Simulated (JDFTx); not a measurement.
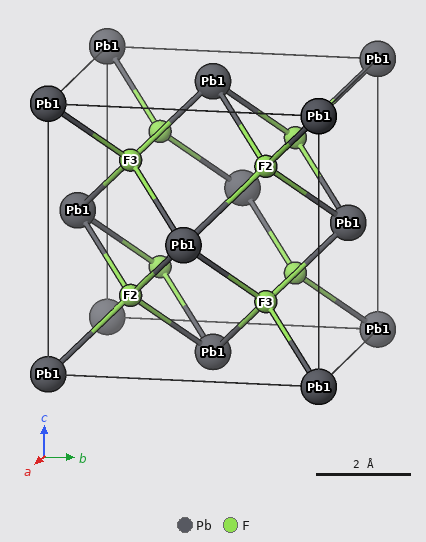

Fig. 1: The input geometry (ball-and-stick view of the cell 4 times as large as that of the calculation, set on its symmetry axes, seen slightly off an axis; atoms are numbered from 1 in the order of the input).

Geometry relaxation of PbF$_{2}$ (part 1 of 2)

PbF$_{2}$ (3 atoms in the cell), computed with Kohn-Sham DFT of a periodic cell, LDA, PseudoDojo-SR-LDA-0.4.1-standard, no spin polarisation (JDFTx 1.7.0 (patched build)).

The structure derives from an entry of the Crystallography Open Database.

What the program printed:
```
*************** JDFTx 1.7.0 (patched build) ***************

Input parsed successfully to the following command list (including defaults):

basis kpoint-dependent
coords-type Lattice
core-overlap-check vector
coulomb-interaction Periodic
davidson-band-ratio 1.1
dump End Forces ElecDensity KEdensity Dtot BandEigs EigStats Ecomponents Stress Kpoints
dump-name run.$VAR
elec-cutoff 42 336
elec-eigen-algo Davidson
elec-ex-corr lda-PW
elec-n-bands 21 1
elec-smearing Fermi 0.00183747
electronic-minimize  \
	dirUpdateScheme      FletcherReeves \
	linminMethod         DirUpdateRecommended \
	nIterations          30 \
	history              15 \
	knormThreshold       0 \
	maxThreshold         no \
	energyDiffThreshold  1e-07 \
	nEnergyDiff          2 \
	convergeAll          no \
	alphaTstart          1 \
	alphaTmin            1e-10 \
	updateTestStepSize   yes \
	alphaTreduceFactor   0.1 \
	alphaTincreaseFactor 3 \
	nAlphaAdjustMax      3 \
	wolfeEnergy          0.0001 \
	wolfeGradient        0.9 \
	abortOnFailedStep    no \
	fdTest               no
electronic-scf  \
	nIterations	100 \
	energyDiffThreshold	1e-09 \
	residualThreshold	1e-07 \
	mixFraction	0.5 \
	qMetric	0.8 \
	history	10 \
	nEigSteps	2 \
	eigDiffThreshold	1e-08 \
	mixedVariable	Density \
	qKerker	0.8 \
	qKappa	-1 \
	verbose	no \
	mixFractionMag	1.5
exchange-regularization WignerSeitzTruncated
fluid None
fluid-ex-corr lda-TF lda-PZ
fluid-gummel-loop 10 1.000000e-05
fluid-minimize  \
	dirUpdateScheme      PolakRibiere \
	linminMethod         DirUpdateRecommended \
	nIterations          100 \
	history              15 \
	knormThreshold       0 \
	maxThreshold         no \
	energyDiffThreshold  0 \
	nEnergyDiff          2 \
	convergeAll          no \
	alphaTstart          1 \
	alphaTmin            1e-10 \
	updateTestStepSize   yes \
	alphaTreduceFactor   0.1 \
	alphaTincreaseFactor 3 \
	nAlphaAdjustMax      3 \
	wolfeEnergy          0.0001 \
	wolfeGradient        0.9 \
	abortOnFailedStep    no \
	fdTest               no
fluid-solvent H2O 55.338 ScalarEOS \
	epsBulk 78.4 \
	pMol 0.92466 \
	epsInf 1.77 \
	Pvap 1.06736e-10 \
	sigmaBulk 4.62e-05 \
	Rvdw 2.61727 \
	Res 1.42 \
	tauNuc 343133 \
	poleEl 15 7 1
forces-output-coords Cartesian
ion Pb   0.000000000000000   0.000000000000000   0.000000000000000 1
ion F   0.750000000000000   0.750000000000000   0.750000000000000 1
ion F   0.250000000000000   0.250000000000000   0.250000000000000 1
ion-species pseudo/Pb.upf
ion-species pseudo/F.upf
ion-width 0
ionic-minimize  \
	dirUpdateScheme      L-BFGS \
	linminMethod         DirUpdateRecommended \
	nIterations          0 \
	history              15 \
	knormThreshold       0.0001 \
	maxThreshold         no \
	energyDiffThreshold  1e-06 \
	nEnergyDiff          2 \
	convergeAll          no \
	alphaTstart          1 \
	alphaTmin            1e-10 \
	updateTestStepSize   yes \
	alphaTreduceFactor   0.1 \
	alphaTincreaseFactor 3 \
	nAlphaAdjustMax      3 \
	wolfeEnergy          0.0001 \
	wolfeGradient        0.9 \
	abortOnFailedStep    no \
	fdTest               no
kpoint   0.000000000000   0.000000000000   0.000000000000  1.00000000000000
kpoint-folding 8 8 8
latt-move-scale 1 1 1
latt-scale 1 1 1
lattice Face-Centered Cubic 11.201
lattice-minimize  \
	dirUpdateScheme      L-BFGS \
	linminMethod         DirUpdateRecommended \
	nIterations          40 \
	history              15 \
	knormThreshold       0 \
	maxThreshold         no \
	energyDiffThreshold  1e-06 \
	nEnergyDiff          2 \
	convergeAll          no \
	alphaTstart          1 \
	alphaTmin            1e-10 \
	updateTestStepSize   yes \
	alphaTreduceFactor   0.1 \
	alphaTincreaseFactor 3 \
	nAlphaAdjustMax      3 \
	wolfeEnergy          0.0001 \
	wolfeGradient        0.9 \
	abortOnFailedStep    no \
	fdTest               no
lcao-params -1 1e-06 0.00183747
pcm-variant GLSSA13
perturb-minimize  \
	nIterations            0 \
	algorithm              MINRES \
	residualTol            0.0001 \
	residualDiffThreshold  0.0001 \
	CGBypass               no \
	recomputeResidual      no
spintype no-spin
subspace-rotation-factor 1 yes
symmetries automatic
symmetry-threshold 0.0001

---------- Setting up symmetries ----------

Found 48 point-group symmetries of the bravais lattice
Found 48 space-group symmetries with basis
Applied RMS atom displacement 0 bohrs to make symmetries exact.

---------- Initializing the Grid ----------
R =
[            0      5.60051      5.60051  ]
[      5.60051            0      5.60051  ]
[      5.60051      5.60051            0  ]
unit cell volume = 351.327
G =
[  -0.560948   0.560948   0.560948  ]
[   0.560948  -0.560948   0.560948  ]
[   0.560948   0.560948  -0.560948  ]
Minimum fftbox size, Smin = [  68  68  68  ]
Chosen fftbox size, S = [  70  70  70  ]

---------- Initializing tighter grid for wavefunction operations ----------
R =
[            0      5.60051      5.60051  ]
[      5.60051            0      5.60051  ]
[      5.60051      5.60051            0  ]
unit cell volume = 351.327
G =
[  -0.560948   0.560948   0.560948  ]
[   0.560948  -0.560948   0.560948  ]
[   0.560948   0.560948  -0.560948  ]
Minimum fftbox size, Smin = [  48  48  48  ]
Chosen fftbox size, S = [  48  48  48  ]

---------- Exchange Correlation functional ----------
Initalized Slater LDA exchange.
Initalized Perdew-Wang LDA correlation.

---------- Setting up pseudopotentials ----------
Width of ionic core gaussian charges (only for fluid interactions / plotting) set to 0

Reading pseudopotential file 'pseudo/Pb.upf':
  'Pb' pseudopotential, 'SLA  PW   NOGX NOGC' functional
  Generated using ONCVPSP code by D. R. Hamann
  14 valence electrons, 3 orbitals, 6 projectors, 1001 radial grid points, with lMax = 2
    5D    l: 2   occupation: 10.0   eigenvalue: -0.782505
    6S    l: 0   occupation:  2.0   eigenvalue: -0.452800
    6P    l: 1   occupation:  2.0   eigenvalue: -0.136146
  Core radius for overlap checks: 2.30 bohrs.

Reading pseudopotential file 'pseudo/F.upf':
  'F' pseudopotential, 'SLA  PW   NOGX NOGC' functional
  Generated using ONCVPSP code by D. R. Hamann
  7 valence electrons, 2 orbitals, 5 projectors, 824 radial grid points, with lMax = 2
    2S    l: 0   occupation:  2.0   eigenvalue: -1.089583
    2P    l: 1   occupation:  5.0   eigenvalue: -0.415093
  Core radius for overlap checks: 1.56 bohrs.

Initialized 2 species with 3 total atoms.

Folded 1 k-points by 8x8x8 to 512 k-points.

---------- Setting up k-points, bands, fillings ----------
Reduced to 29 k-points under symmetry.
Computing the number of bands and number of electrons
Calculating initial fillings.
nElectrons:  28.000000   nBands: 21   nStates: 29

----- Setting up reduced wavefunction bases (one per k-point) -----
average nbasis = 4567.561 , ideal nbasis = 4567.512

---------- Setting up ewald sum ----------
Optimum gaussian width for ewald sums = 2.377438 bohr.
Real space sum over 1331 unit cells with max indices [  5  5  5  ]
Reciprocal space sum over 3375 terms with max indices [  7  7  7  ]

---------- Allocating electronic variables ----------
Initializing wave functions:  linear combination of atomic orbitals
Note: number of bands (21) exceeds available atomic orbitals (17)
Pb pseudo-atom occupations:   s ( 2 )  p ( 2 )  d ( 10 )
F pseudo-atom occupations:   s ( 2 )  p ( 5 )
	FillingsUpdate:  mu: +0.356840432  nElectrons: 28.000000
LCAOMinimize: Iter:   0  F: -108.4414141891784027  |grad|_K:  5.729e-03  alpha:  1.000e+00
	FillingsUpdate:  mu: +0.314138269  nElectrons: 28.000000
LCAOMinimize: Iter:   1  F: -108.5338565864774978  |grad|_K:  3.027e-03  alpha:  2.598e-01  linmin: -3.519e-01  cgtest:  8.483e-01
LCAOMinimize: Encountered beta<0, resetting CG.
[... 14 lines of inner loops ...]
LCAOMinimize: Encountered beta<0, resetting CG.
	FillingsUpdate:  mu: +0.294128886  nElectrons: 28.000000
LCAOMinimize: Iter:   7  F: -108.5600889446469921  |grad|_K:  1.261e-08  alpha:  9.779e-01  linmin:  2.763e-02  cgtest: -1.825e-01
LCAOMinimize: Converged (|Delta F|<1.000000e-06 for 2 iters).

--------- Lattice Minimization ---------

-------- Electronic minimization -----------
Will mix electronic density at each iteration.
	FillingsUpdate:  mu: +0.294128886  nElectrons: 28.000000
	FillingsUpdate:  mu: +0.279493383  nElectrons: 28.000000
SCF: Cycle:  0   F: -108.588441176941132   dF: -2.835e-02   |Residual|: 1.785e-01   |deigs|: 1.015e-01
	FillingsUpdate:  mu: +0.277711240  nElectrons: 28.000000
SCF: Cycle:  1   F: -108.611754965331301   dF: -2.331e-02   |Residual|: 3.032e-02   |deigs|: 2.542e-02
	FillingsUpdate:  mu: +0.278284650  nElectrons: 28.000000
SCF: Cycle:  2   F: -108.612951376269592   dF: -1.196e-03   |Residual|: 7.420e-03   |deigs|: 5.007e-03
	FillingsUpdate:  mu: +0.278732525  nElectrons: 28.000000
SCF: Cycle:  3   F: -108.612958733357488   dF: -7.357e-06   |Residual|: 3.557e-03   |deigs|: 1.172e-03
	FillingsUpdate:  mu: +0.278876404  nElectrons: 28.000000
SCF: Cycle:  4   F: -108.612964400275160   dF: -5.667e-06   |Residual|: 1.257e-03   |deigs|: 3.771e-04
	FillingsUpdate:  mu: +0.278976686  nElectrons: 28.000000
SCF: Cycle:  5   F: -108.612965413095878   dF: -1.013e-06   |Residual|: 1.749e-04   |deigs|: 1.960e-04
	FillingsUpdate:  mu: +0.278994801  nElectrons: 28.000000
SCF: Cycle:  6   F: -108.612965459403995   dF: -4.631e-08   |Residual|: 1.649e-04   |deigs|: 6.041e-05
	FillingsUpdate:  mu: +0.278998951  nElectrons: 28.000000
SCF: Cycle:  7   F: -108.612965484400107   dF: -2.500e-08   |Residual|: 3.073e-05   |deigs|: 3.704e-05
	FillingsUpdate:  mu: +0.278997957  nElectrons: 28.000000
SCF: Cycle:  8   F: -108.612965487368896   dF: -2.969e-09   |Residual|: 1.411e-05   |deigs|: 2.881e-05
	FillingsUpdate:  mu: +0.278997671  nElectrons: 28.000000
SCF: Cycle:  9   F: -108.612965488128111   dF: -7.592e-10   |Residual|: 1.351e-06   |deigs|: 2.308e-05
	FillingsUpdate:  mu: +0.278997548  nElectrons: 28.000000
SCF: Cycle: 10   F: -108.612965488329024   dF: -2.009e-10   |Residual|: 2.793e-06   |deigs|: 2.115e-05
SCF: Converged (|Delta E|<1.000000e-09 for 2 iters).

Setting wave functions to eigenvectors of Hamiltonian
# Lattice vectors:
R =
[            0      5.60051      5.60051  ]
[      5.60051            0      5.60051  ]
[      5.60051      5.60051            0  ]
unit cell volume = 351.327

# Strain tensor in Cartesian coordinates:
[            0            0            0  ]
[            0            0            0  ]
[            0            0            0  ]

# Stress tensor in Cartesian coordinates [Eh/a0^3]:
[  0.000153794            0            0  ]
[            0  0.000153794            0  ]
[            0            0  0.000153794  ]

# Ionic positions in lattice coordinates:
ion Pb   0.000000000000000   0.000000000000000   0.000000000000000 1
ion F   0.750000000000000   0.750000000000000   0.750000000000000 1
ion F   0.250000000000000   0.250000000000000   0.250000000000000 1

# Forces in Cartesian coordinates:
force Pb  -0.000000000000000  -0.000000000000000  -0.000000000000000 1
force F  -0.000000000000000   0.000000000000000  -0.000000000000000 1
force F   0.000000000000000   0.000000000000000  -0.000000000000000 1

# Energy components:
   Eewald =      -78.9706438645614242
       EH =       29.0140622222495210
     Eloc =      -86.0503457046910682
      Enl =      -19.7015723306272399
      Exc =      -30.5189997419461996
 Exc_core =       10.8859389352607074
       KE =       66.7285949959866969
-------------------------------------
     Etot =     -108.6129654883290243
       TS =        0.0000000000000001
-------------------------------------
        F =     -108.6129654883290243

LatticeMinimize: Iter:   0  F: -108.612965488329024  |grad|_K:  1.326e-02

#--- Lowdin population analysis ---
# oxidation-state Pb +1.085
# oxidation-state F -0.508 -0.508

-------- Electronic minimization -----------
Will mix electronic density at each iteration.
	FillingsUpdate:  mu: +0.278997548  nElectrons: 28.000000
	FillingsUpdate:  mu: +0.280871593  nElectrons: 28.000000
SCF: Cycle:  0   F: -108.613135425184751   dF: -1.213e-06   |Residual|: 1.271e-03   |deigs|: 1.961e-05
	FillingsUpdate:  mu: +0.280877905  nElectrons: 28.000000
SCF: Cycle:  1   F: -108.613136918371083   dF: -1.493e-06   |Residual|: 2.033e-04   |deigs|: 1.924e-04
	FillingsUpdate:  mu: +0.280872420  nElectrons: 28.000000
SCF: Cycle:  2   F: -108.613136961411286   dF: -4.304e-08   |Residual|: 6.965e-05   |deigs|: 3.018e-05
	FillingsUpdate:  mu: +0.280868213  nElectrons: 28.000000
SCF: Cycle:  3   F: -108.613136965790176   dF: -4.379e-09   |Residual|: 1.880e-05   |deigs|: 1.662e-05
	FillingsUpdate:  mu: +0.280866449  nElectrons: 28.000000
SCF: Cycle:  4   F: -108.613136966371371   dF: -5.812e-10   |Residual|: 8.545e-06   |deigs|: 8.804e-06
	FillingsUpdate:  mu: +0.280866164  nElectrons: 28.000000
SCF: Cycle:  5   F: -108.613136966489506   dF: -1.181e-10   |Residual|: 4.187e-06   |deigs|: 7.039e-06
SCF: Converged (|Delta E|<1.000000e-09 for 2 iters).

Setting wave functions to eigenvectors of Hamiltonian
LatticeMinimize: 	Wolfe criterion not satisfied: alpha: 1  (E-E0)/|gdotd0|: -0.974823  gdotd/gdotd0: 0.948518 (taking cubic step)

-------- Electronic minimization -----------
Will mix electronic density at each iteration.
	FillingsUpdate:  mu: +0.280866164  nElectrons: 28.000000
	FillingsUpdate:  mu: +0.284635404  nElectrons: 28.000000
SCF: Cycle:  0   F: -108.613446632272613   dF: -4.772e-06   |Residual|: 2.663e-03   |deigs|: 2.259e-05
	FillingsUpdate:  mu: +0.284649923  nElectrons: 28.000000
SCF: Cycle:  1   F: -108.613452653535774   dF: -6.021e-06   |Residual|: 5.303e-04   |deigs|: 3.963e-04
	FillingsUpdate:  mu: +0.284637339  nElectrons: 28.000000
SCF: Cycle:  2   F: -108.613452942878723   dF: -2.893e-07   |Residual|: 1.172e-04   |deigs|: 6.964e-05
	FillingsUpdate:  mu: +0.284629388  nElectrons: 28.000000
SCF: Cycle:  3   F: -108.613452959600394   dF: -1.672e-08   |Residual|: 3.971e-05   |deigs|: 2.537e-05
	FillingsUpdate:  mu: +0.284625873  nElectrons: 28.000000
SCF: Cycle:  4   F: -108.613452961742311   dF: -2.142e-09   |Residual|: 1.704e-05   |deigs|: 7.753e-06
	FillingsUpdate:  mu: +0.284624858  nElectrons: 28.000000
SCF: Cycle:  5   F: -108.613452962085205   dF: -3.429e-10   |Residual|: 5.189e-06   |deigs|: 3.213e-06
	FillingsUpdate:  mu: +0.284624799  nElectrons: 28.000000
SCF: Cycle:  6   F: -108.613452962151854   dF: -6.665e-11   |Residual|: 1.352e-06   |deigs|: 3.037e-06
SCF: Converged (|Delta E|<1.000000e-09 for 2 iters).

Setting wave functions to eigenvectors of Hamiltonian
# Lattice vectors:
R =
[            0      5.58229      5.58229  ]
[      5.58229            0      5.58229  ]
[      5.58229      5.58229            0  ]
unit cell volume = 347.909

# Strain tensor in Cartesian coordinates:
[  -0.00325325            0            0  ]
[            0  -0.00325325            0  ]
[            0            0  -0.00325325  ]

# Stress tensor in Cartesian coordinates [Eh/a0^3]:
[  0.000131287            0            0  ]
[            0  0.000131287            0  ]
[            0            0  0.000131287  ]

# Ionic positions in lattice coordinates:
ion Pb   0.000000000000000  -0.000000000000000  -0.000000000000000 1
ion F   0.750000000000000   0.750000000000000   0.750000000000000 1
ion F   0.250000000000000   0.250000000000000   0.250000000000000 1

# Forces in Cartesian coordinates:
force Pb  -0.000000000000000   0.000000000000000  -0.000000000000000 1
force F   0.000000000000000   0.000000000000000   0.000000000000000 1
force F   0.000000000000000  -0.000000000000000   0.000000000000000 1

# Energy components:
   Eewald =      -79.2283935297489990
       EH =       28.8745186884628176
     Eloc =      -85.6625489436220420
      Enl =      -19.7012444170073842
      Exc =      -30.5252369216851491
 Exc_core =       10.8859389336352859
       KE =       66.7435132278136223
-------------------------------------
     Etot =     -108.6134529621518539
       TS =        0.0000000000000001
-------------------------------------
        F =     -108.6134529621518539

LatticeMinimize: Iter:   1  F: -108.613452962151854  |grad|_K:  1.121e-02  alpha:  3.000e+00  linmin: -1.000e+00

#--- Lowdin population analysis ---
# oxidation-state Pb +1.082
# oxidation-state F -0.506 -0.506
```

The command was `jdftx -c 2 -i PbF2.in -o PbF2.out`.
